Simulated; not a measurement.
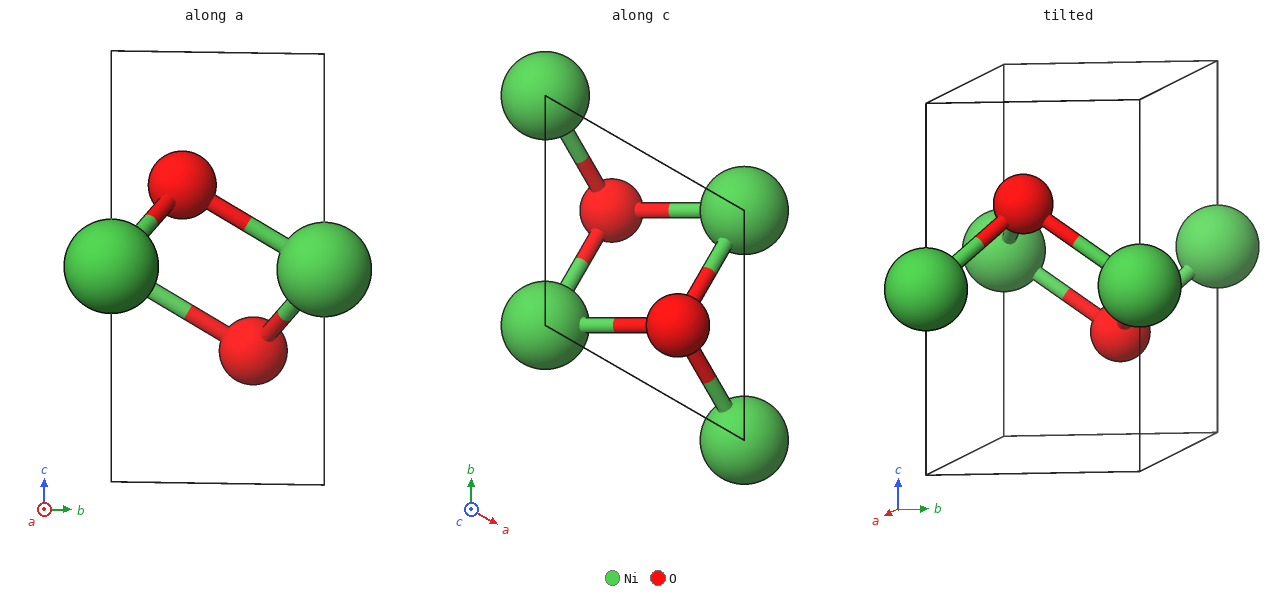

The crystal in a ball-and-stick representation, seen along the a axis, along the c axis and slightly off an axis. Atoms at the boundary of the unit cell (the box) are drawn once for each face, edge or corner they touch.

Count the atoms and give the formula.

NiO₂. The cell holds 1 Ni, 2 O, counting shared atoms by their share.

What is the coordination of O?

Each O has three Ni in a trigonal pyramidal arrangement.

What is the topology of the bonding, in broad terms?

The contacts within bonding distance build NiO2 layers parallel to (001).

From which higher-symmetry structure does this one deviate slightly?

Strictly the space group is C2/m (No. 12, within 0.01 Å). It is a distorted form of a primitive hexagonal structure, space group P-3m1 (No. 164) within 0.25 Å: cadmium iodide (CdI₂, 1T) type.

The structure comes from a structure listed in the Materials Project. The cell was then strained or its atoms displaced on purpose. A calculation with the program used it as input.

Cost: the PBEsol single point behind this (3 atoms in its input) needed 5.4 s on one thread of Intel Xeon 6975P-C (Granite Rapids), with a peak memory of 0.43 GiB. The host was shared with other jobs. The program was a development build.
